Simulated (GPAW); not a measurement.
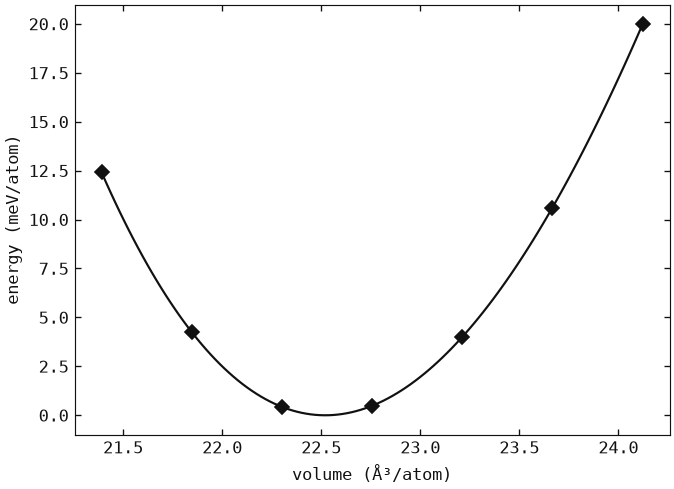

The plot gives the computed energy against volume.

How it was computed, with GPAW 26.7.0: PAW DFT in plane waves, on a grid or in atomic orbitals, no spin polarisation; energies at scaled volumes of the given cell, shape and fractions fixed, counted from the fit's minimum, third-order Birch-Murnaghan fit. Level: revPBE with D4.

### For which of these solids was it computed?
A. CdTe, F-43m (No. 216)
B. ZnSe, F-43m (No. 216)
C. ScF₃, Pm-3m (No. 221)

B, ZnSe: energy from 0.42 meV/atom to 19.97 meV/atom, V0 22.52 Å³/atom, B0 63.9 GPa. The others give: CdTe, energy from 0.00 meV/atom to 48.03 meV/atom, V0 34.24 Å³/atom, B0 39.9 GPa; ScF₃, energy from −0.02 meV/atom to 53.63 meV/atom, V0 16.82 Å³/atom, B0 89.8 GPa.

Run times: 3 timed runs behind this (revPBE+D4 equation of state; inputs of 2 to 4 atoms) took 36 s to 3.2 min of wall time each, on one thread of AMD EPYC 9R45 (Zen 5) or Intel Xeon Platinum 8488C (Sapphire Rapids). The hosts were shared with other jobs.
